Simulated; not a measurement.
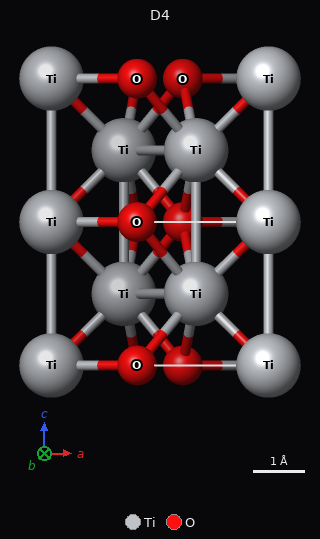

Solid TiO (set up in P-62m), relaxed (cell and atoms) with several dispersion corrections. The picture shows the result with D4. A ball-and-stick model of the cell of the calculation, repeated 1 × 1 × 2 with one cell outlined, seen along the b axis.

Computed with an electronic-structure code: PBEsol, built-in PAW. Settings: plane-wave cutoff 420 eV; k-point mesh 6 × 6 × 9; occupations fermi-dirac; smearing width 0.05 eV; no spin polarisation; cell and atoms relaxed; force threshold 0.01 eV/Å.

```json
{"dispersion correction": "D4", "volume (Å³/atom)": "9.957", "a (Å)": "4.940", "c (Å)": "2.827"}
{"dispersion correction": "none", "volume (Å³/atom)": "10.063", "a (Å)": "4.956", "c (Å)": "2.838"}
{"dispersion correction": "D3(BJ)-ATM", "volume (Å³/atom)": "?", "a (Å)": "?", "c (Å)": "?"}
{"dispersion correction": "D3(BJ)", "volume (Å³/atom)": "9.814", "a (Å)": "4.914", "c (Å)": "2.816"}
```

### One row is withheld. What does the calculation give there?

With D3(BJ)-ATM the volume falls between D3(BJ) (9.814) and D4 (9.957). The calculation gives 9.865 Å³/atom (a = 4.923 Å, c = 2.821 Å). In order of volume: D3(BJ) < D3(BJ)-ATM < D4 < none; the spread is 2.5 %.

Whether another phase lies lower wasn't checked.

Timing: 4 timed runs behind this (inputs of 6 atoms) needed 26 to 29 s of wall time each, on 2 threads of Arm Neoverse V2. For example: PBEsol cell relaxation, 26 s; PBEsol+D3(BJ) cell relaxation, 29 s; PBEsol+D4 cell relaxation, 29 s. Each time covers all that its run computed. The hosts were shared, and the program was a development build.
